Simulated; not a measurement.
# Calculations on HfZn2

### Relaxation

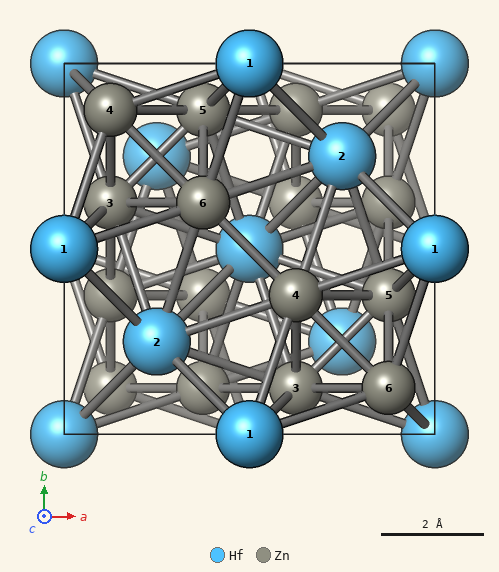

This is the input geometry for a relaxation of crystalline HfZn2 (set up in Fd-3m). A ball-and-stick model of the conventional cell (4 times the calculation's cell), seen along the c axis. Lengths and directions refer to the drawn axes.

Method: DFT PBEsol, scalar-relativistic, plane waves, PAW.

The input:
```yaml
crystal:
  lattice:
    - [0.0, 3.66, 3.66]
    - [3.66, 0.0, 3.66]
    - [3.66, 3.66, 0.0]
  atoms:
    - { symbol: Hf, position: [0.5, 0.5, 0.5] }
    - { symbol: Hf, position: [0.75, 0.75, 0.75] }
    - { symbol: Zn, position: [0.125, 0.125, 0.125] }
    - { symbol: Zn, position: [0.625, 0.125, 0.125] }
    - { symbol: Zn, position: [0.125, 0.125, 0.625] }
    - { symbol: Zn, position: [0.125, 0.625, 0.125] }
basis:
  ecutwfc: 420
kpoints:
  mp_grid: { grid: [8, 8, 8] }
hamiltonian:
  xc: pbesol
scf:
  occupations: { method: gaussian, width: 0.1 }
output:
  forces: true
  stress: true
  eigenvalues: true
  write_density: true
  write_potential: true
  elf: true
  volumetric_format: npy
relax:
  adjacent_minimum: "off"
  f_tol: 0.005
  max_steps: 80
  cell: { stress_tol: 0.05 }
```

Launched with:
```bash
dft run input.yaml --threads 1 --pin off --max-ram 2560MiB --backend cpu --events-out ev --progress --plain --runs-dir out
```

> Predict the outcome.

The energy falls by 45.9 meV per cell of the calculation in 3 accepted moves (4 points after the start). All forces vanish by symmetry, so only the cell relaxes. The pressure goes from −4.12 to 0.00 GPa. The SCF was repeated once at an unchanged geometry on a basis and grid sized afresh for the cell, which shifted the energy by 1.6 meV per cell of the calculation at most. The atoms keep their places relative to the cell (all moves are under 0.005 Å). Cell: a = b = c 7.320 → 7.233 Å (−1.2 %). Volume −3.5 %. Near-neighbour distances that change, for instance: Hf1–Hf2 3.170 → 3.132 Å, Hf1–Zn3 3.035 → 2.999 Å, Zn3–Zn4 2.588 → 2.557 Å. The space group stays Fd-3m (No. 227).

After the run, drawn alike:

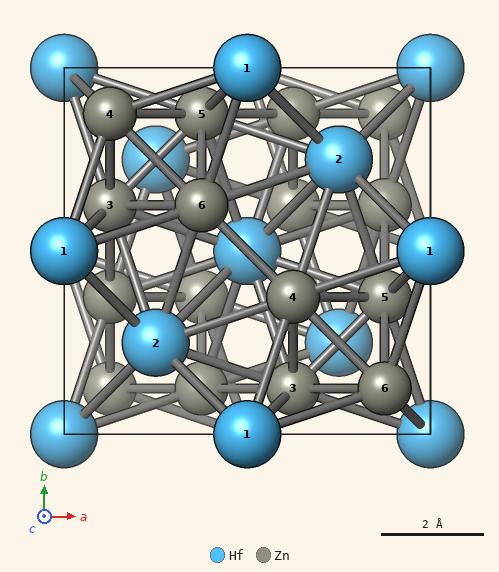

### A change

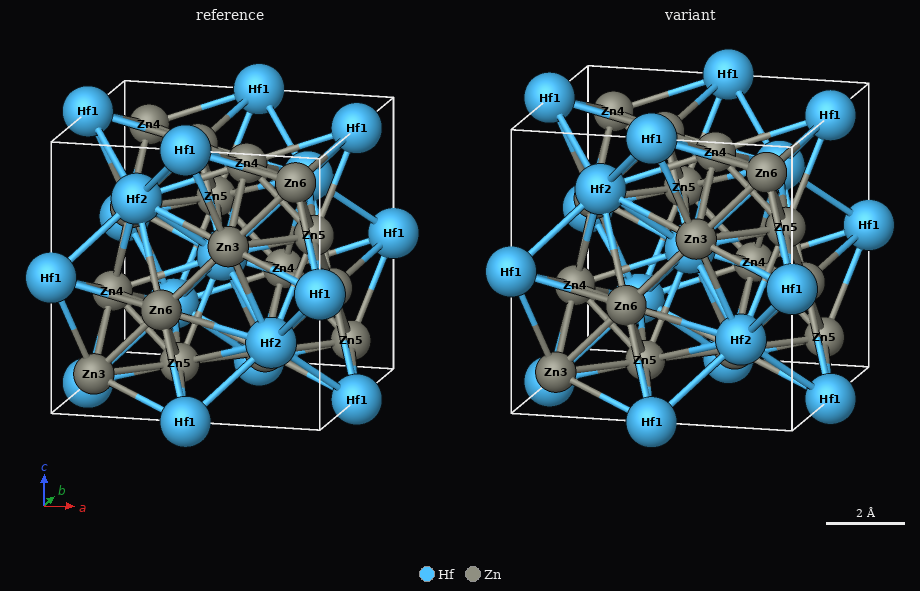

Left: a crystal of HfZn2 (set up in Fd-3m). Right: the same structure after one change, at the same scale. The picture is a ball-and-stick view of the conventional cell (4 times the calculation's cell), seen slightly off an axis. Lengths and directions refer to the drawn axes.

The calculation used DFT PBEsol, scalar-relativistic, plane waves, PAW. Set-up: plane-wave cutoff 420 eV; k-point mesh 8 × 8 × 8; occupations gaussian; smearing width 0.1 eV; no spin polarisation.

What was changed?

Equal strain along all axes, +4.5 %, is applied. Symmetry leaves the atoms no freedom, so this is a single point.

And its effect?

Some distances before and after: Hf–Hf 3.132 → 3.273 Å, Hf–Zn 2.999 → 3.134 Å, Zn–Zn 2.557 → 2.672 Å. The space group stays Fd-3m (No. 227). Energy change: +96.0 meV per atom. Pressure: 0.0 GPa before, −12.3 GPa after. All forces vanish by symmetry.

### Series

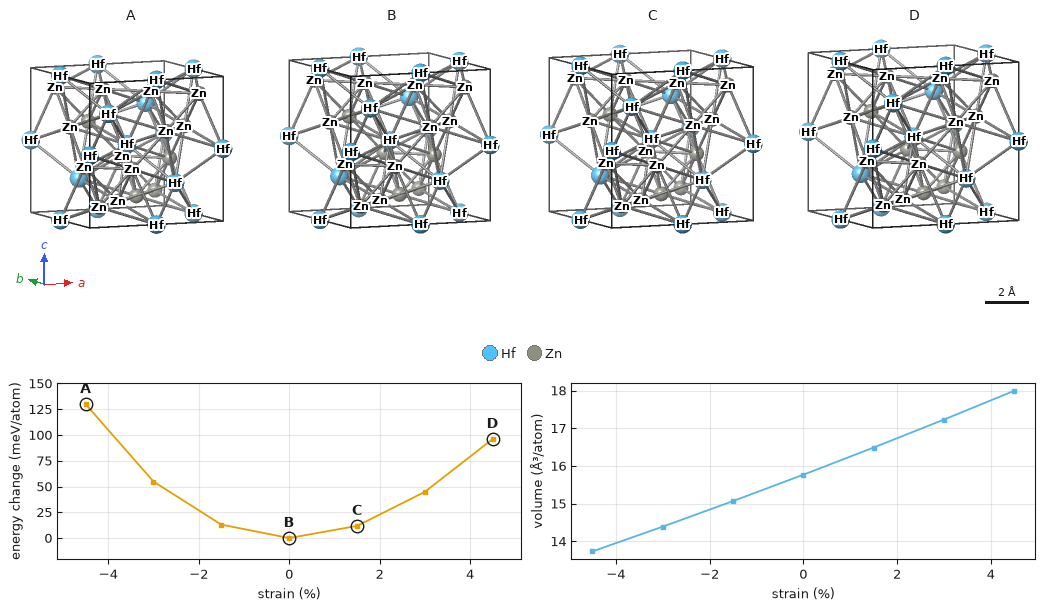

Members of a series of calculations on a crystal of HfZn2 (set up in Fd-3m), marked on the first curve. The picture is a ball-and-stick view of the conventional cell (4 times the calculation's cell), seen slightly off an axis. Lengths and directions refer to the drawn axes.

These are results of DFT PBEsol, scalar-relativistic, plane waves, PAW, not measurements. (plane-wave cutoff 420 eV; k-point mesh 8 × 8 × 8; occupations gaussian; smearing width 0.1 eV; no spin polarisation)

Describe the series.

Equal strain along all axes, cell held, atoms relaxed. A (strain −4.5 %): energy change 130 meV/atom, volume 13.73 Å³ per atom. B (strain 0.0 %): energy change 0.0 meV/atom, volume 15.77 Å³ per atom. C (strain 1.5 %): energy change 11.8 meV/atom, volume 16.49 Å³ per atom. D (strain 4.5 %): energy change 96.0 meV/atom, volume 17.99 Å³ per atom. The rest compares A with D. Cell: a = b = c 6.908 → 7.559 Å (+9.4 %). Volume +31.0 %. Some distances before and after: Hf–Hf 2.991 → 3.273 Å, Hf–Zn 2.864 → 3.134 Å, Zn–Zn 2.442 → 2.672 Å.

Wall times with 6 atoms in the input, where recorded: PBEsol single point (7 runs), 11 to 15 s each; PBEsol cell relaxation, 71 s. They ran on one thread of Arm Neoverse V1. Each time covers all that its run computed. The hosts were shared with other jobs. The program was a development build.
